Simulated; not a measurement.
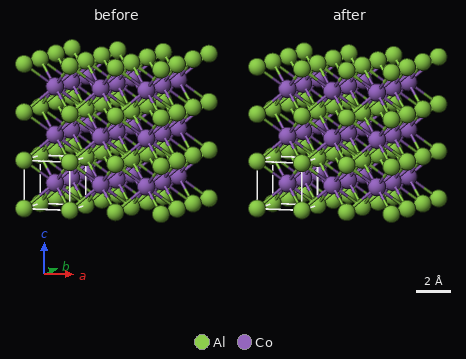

The structure of solid AlCo (a generated structure, set up in P4/mmm) (coarse preliminary run) before (left) and after (right) a relaxation, at one scale.

Style: ball-and-stick. Shown: the cell of the calculation, repeated 3 × 3 × 3 with one cell outlined, slightly off an axis.

Case: Ni → Co on all its sites, cell and atoms relaxed.

All numbers below come from DFT r2SCAN, scalar-relativistic, plane waves, PAW.

Input
```yaml
crystal:
  lattice:
    - [2.0333490034, -2.0331275585, 0.0]
    - [2.0333490034, 2.0331275585, 0.0]
    - [0.0, 0.0, 2.8855729744]
  atoms:
    - { symbol: Al, position: [0.0, 0.0, 0.0] }
    - { symbol: Co, position: [0.5, 0.5, 0.5], spin: 0.4 }
basis:
  ecutwfc: 500
kpoints:
  mp_grid: { grid: [8, 8, 8] }
hamiltonian:
  xc: r2scan
scf:
  occupations: { method: gaussian, width: 0.1 }
output:
  forces: true
  stress: true
  eigenvalues: true
  populations: true
magnetization:
  spin_polarized: true
relax:
  adjacent_minimum: "off"
  f_tol: 0.05
  max_steps: 60
  cell: { stress_tol: 0.5 }
```

Run as
```bash
dft run input.yaml --threads 1 --pin off --max-ram 2560MiB --backend cpu --events-out ev --progress --plain --runs-dir out
```

What changed between the two?

No atom moves by more than 0.005 Å relative to the cell. The volume changes by −5.7 %, with a = b 2.875 → 2.821 Å (−1.9 %), c 2.886 → 2.828 Å (−2.0 %). Among the contacts that change: Al1–Co2 2.493 → 2.445 Å. Within 0.06 Å the space group is Pm-3m at the start and Pm-3m at the end; at a tighter tolerance it can be lower. After 2 accepted moves (3 points after the start) the energy has fallen by 21.1 meV per atom. All forces vanish by symmetry, so only the cell relaxes. Pressure: −9.84 GPa at the start and 0.35 GPa at the end. The SCF was repeated once at an unchanged geometry on a basis and grid sized afresh for the cell, which shifted the energy by 0.2 meV per atom at most.

The r2SCAN cell relaxation behind this (2 atoms in its input) took 44 s of wall time on one thread of Intel Xeon 6975P-C (Granite Rapids), with a peak memory of 0.5 GiB. The host was shared, so the time is rough. The program was a development build.
